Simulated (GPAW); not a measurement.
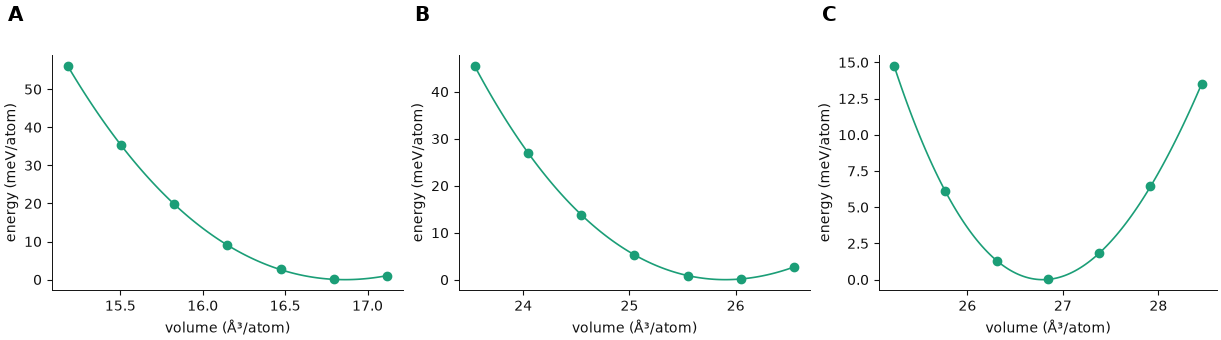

Each panel shows the energy against volume for one of these solids: HgS, F-43m (No. 216); ScF₃, Pm-3m (No. 221); Sr₃SnO, Pm-3m (No. 221).

How it was computed, with GPAW 26.7.0: PAW DFT in plane waves, on a grid or in atomic orbitals, no spin polarisation; energies at scaled volumes of the given cell, shape and fractions fixed, counted from the fit's minimum, third-order Birch-Murnaghan fit. Level: revPBE with D3(BJ).

### Which panel belongs to which solid?

A is ScF₃ (energy from 0.04 meV/atom to 56.05 meV/atom, V0 16.86 Å³/atom, B0 89.5 GPa); B is HgS (energy from 0.15 meV/atom to 45.47 meV/atom, V0 25.9 Å³/atom, B0 56.1 GPa); C is Sr₃SnO (energy from 0.01 meV/atom to 14.74 meV/atom, V0 26.79 Å³/atom, B0 46.8 GPa).

For HgS, limits of the calculation: spin-orbit coupling left out, heavy elements.

Timing: 3 timed runs behind this (revPBE+D3(BJ) equation of state; inputs of 2 to 5 atoms) took 38 s to 3.6 min of wall time each, on one thread of Intel Xeon 6975P-C (Granite Rapids) or Intel Xeon Platinum 8488C (Sapphire Rapids). The hosts were shared with other jobs, which can slow a run.
